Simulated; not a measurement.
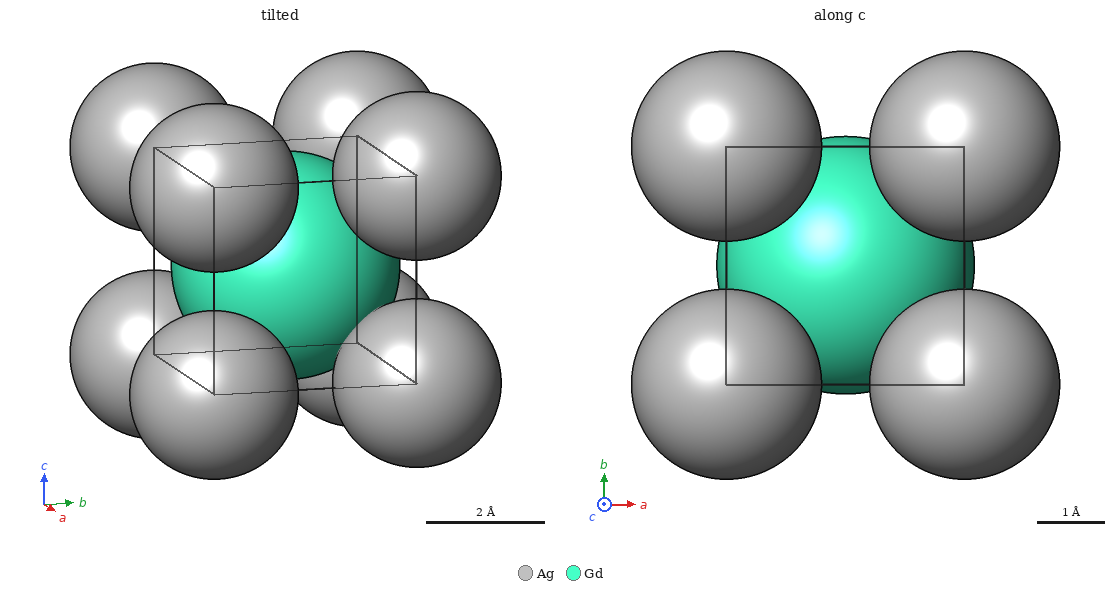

View slightly off an axis and along the c axis, drawn as a space-filling model. The conventional unit cell is outlined; an atom on or near a face, edge or corner is repeated at each equivalent position. Cell: a = 3.60 Å, b = 3.60 Å, c = 3.60 Å, α = 90.00°, β = 90.00°, γ = 90.00°.

Origin: a structure as deposited in the Crystallography Open Database, scaled to 97.1 % of the listed volume; unrelaxed. It was run through an electronic-structure code as a DFT input.

Q: Explain the picture.

A: Its composition is GdAg. Space group: Pm-3m (No. 221). Lattice: primitive cubic. Its structure type: caesium chloride (CsCl, B2) type. The cell has 2 atoms, namely 1 Gd, 1 Ag. The neighbours of Ag are eight Gd in a cubic arrangement at about 3.1 Å. The neighbours of Gd are eight Ag in a cubic arrangement at about 3.1 Å.

Setup: unnamed code, DFT, PAW plane waves, PBE; a cutoff energy of 420 eV, k-points about 0.25 Å⁻¹ apart, Fermi-Dirac smearing of 0.1 eV, collinear spins.

Q: Which atoms carry magnetic moments in this run, and how do they order?

A: The state reached is ferromagnetic. Sizes: Gd 7.0 μB; net moment 14.5 μB in the run's cell of 4 atoms.

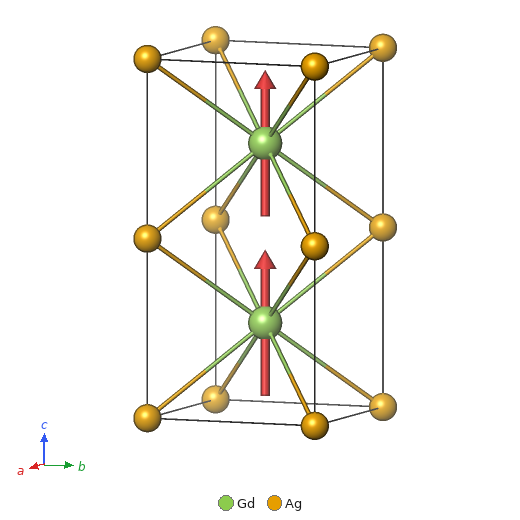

Site moments above 0.25 μB as arrows, small induced ones on non-metal atoms left out (red along the largest or up, blue against, purple across). The run's cell of 4 atoms is drawn, so axes and origin can differ from the first picture.

Q: How large a gap does the method give, if there is one?

A: No gap: in this calculation bands cross the Fermi level.

Q: Give the Bader charge of each element.

A: Gd +1.25 e; Ag -1.25 e.

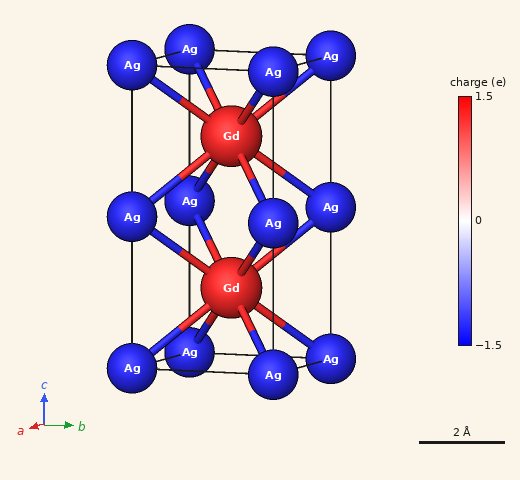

The atoms coloured by those charges. The run's cell of 4 atoms is drawn, so axes and origin can differ from the first picture.

Q: Is this the optimised geometry for these settings?

A: No. All forces vanish to within 0.01 eV/Å. The pressure is 4.7 GPa, so the cell would expand.

The run behind this (4 atoms in its input) took 52 s (wall time) on one thread (processor not recorded). The program was a development build.
